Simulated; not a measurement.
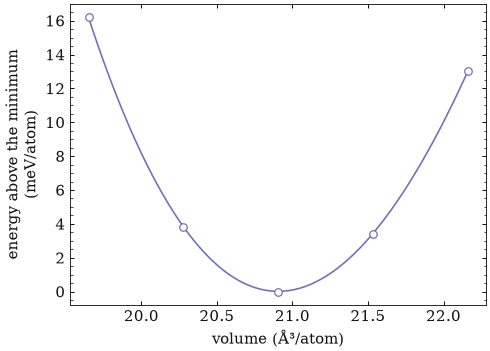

Plotted: energy above the minimum against volume.

How it was computed, with an electronic-structure code: third-order Birch-Murnaghan fit to density functional energies at scaled volumes of the given relaxed cell, shape and atoms relaxed at each volume (as far as symmetry leaves them free); energies count from the fitted minimum; plane waves with PAW datasets, Γ-centred k mesh. Level: r2SCAN, no spin polarisation.

### For which of these solids was it computed?
A. Ti₃AlC₂, P6_3/mmc (No. 194)
B. GaNi, Pm-3m (No. 221)
C. Ge, P4_32_12 (No. 96)

C, Ge: energy above the minimum from 0.0 meV/atom to 16.2 meV/atom, V0 20.91 Å³/atom, B0 61.4 GPa. The others give: Ti₃AlC₂, energy above the minimum from 0.0 meV/atom to 26.6 meV/atom, V0 12.66 Å³/atom, B0 167 GPa; GaNi, energy above the minimum from 0.0 meV/atom to 120.4 meV/atom, V0 11.92 Å³/atom, B0 176 GPa.

For GaNi, limits of the calculation: no spin polarisation, a magnetic state may lie lower.

For Ge, limits of the calculation: a crossing between the sampled k points may be missed.

Time and hardware: 18 of the runs behind this (inputs of 2 to 12 atoms) took 7.1 s to 4.9 min of wall time each (median 2.3 min), on 1 to 4 threads of Intel Xeon at 2.5 GHz (Skylake/Cascade Lake) or virtual AMD Turin (Zen 5). The hosts were shared, and the program was a development build.
